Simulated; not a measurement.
Zn

```cif
data_structure
_symmetry_space_group_name_H-M 'P 1'
_symmetry_Int_Tables_number 1
_cell_length_a 2.6155
_cell_length_b 2.6155
_cell_length_c 4.8646
_cell_angle_alpha 90.000
_cell_angle_beta 90.000
_cell_angle_gamma 120.000
_cell_volume 28.82
loop_
_atom_site_label
_atom_site_type_symbol
_atom_site_fract_x
_atom_site_fract_y
_atom_site_fract_z
_atom_site_occupancy
Zn1 Zn 0.66667 0.33333 0.75000 1
Zn2 Zn 0.33333 0.66667 0.25000 1
```

Space group P6₃/mmc.

The calculation used Kohn-Sham DFT of a periodic cell, r2SCAN, built-in PAW.

What can the converged valence pseudo-density and electron localisation function tell about the bonding?

Answer. Zn–Zn (2.62 Å): ρ is about 0.27 e/Å³ halfway; the ELF is about 0.35 at the midpoint.

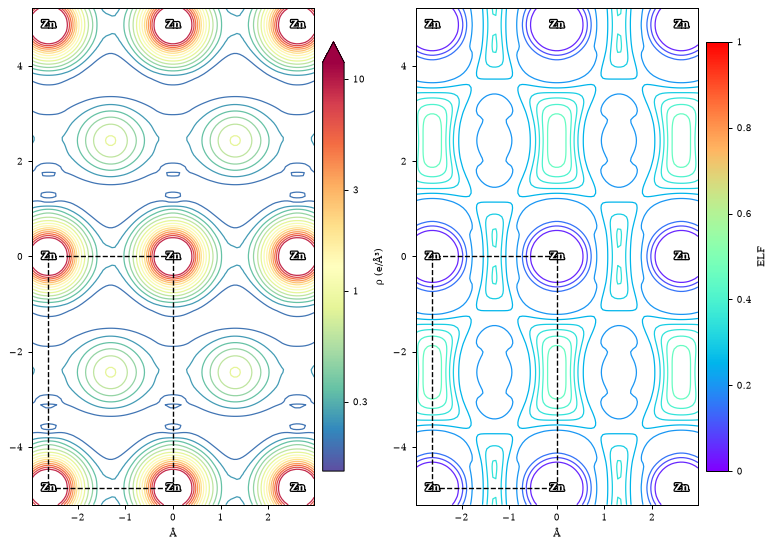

Computed valence pseudo-density and electron localisation function on the (100) plane of the conventional cell, in this order. Atoms just off the plane (Zn, 0.8 Å away) can leave unmarked features too.

The density is the valence pseudo-density of a PAW calculation; it isn't the true density close to the nuclei.

Timing: a run of the r2SCAN single point behind this (2 atoms in its input) took 4 s of wall time on one thread of Intel Xeon at 2.3 GHz, with a peak memory of 0.44 GiB. Command: `dft run input.yaml --threads 1 --pin off --max-ram 3584MiB --backend cpu --events-out ev --progress --plain --runs-dir out`. The host was shared, and the program was a development build.
